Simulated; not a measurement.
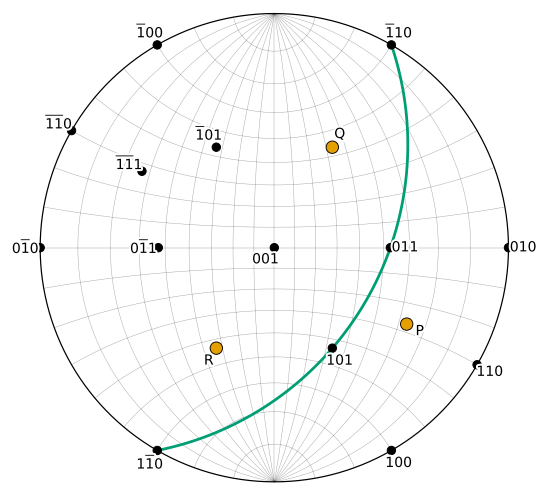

Stereographic projection of plane normals (upper hemisphere) centred on (0 0 1). Crystal: MgB2, a calculation's input that goes back to an entry of the Crystallography Open Database (an earlier step may have relaxed or displaced it). Geometry calculated from the standardised cell; symmetry tolerance 0.002 Å.

a = 3.067 Å, b = 3.067 Å, c = 3.488 Å, α = 90.00°, β = 90.00°, γ = 120.00°.

Index the poles marked P, Q, R.

P is (1 1 1), in four indices (1 1 −2 1), 66.3° from the centre; Q is (−1 1 1), in four indices (−1 1 0 1), 52.7° from the centre; R is (1 −1 1), in four indices (1 −1 0 1), 52.7° from the centre.

Which zone does the coloured great circle trace?

The zone [1 1 −1]: its poles satisfy h + k − l = 0.

What is the angle between the normals of (1 −1 0) and (−1 −1 1), and what are their d_hkl = 1/|g|?

90.0°; d = 2.656 Å and 1.404 Å.

Run time: the PBEsol single point behind this (3 atoms in its input) took 4.7 s of wall time on 4 threads (processor not recorded). The program was a development build.
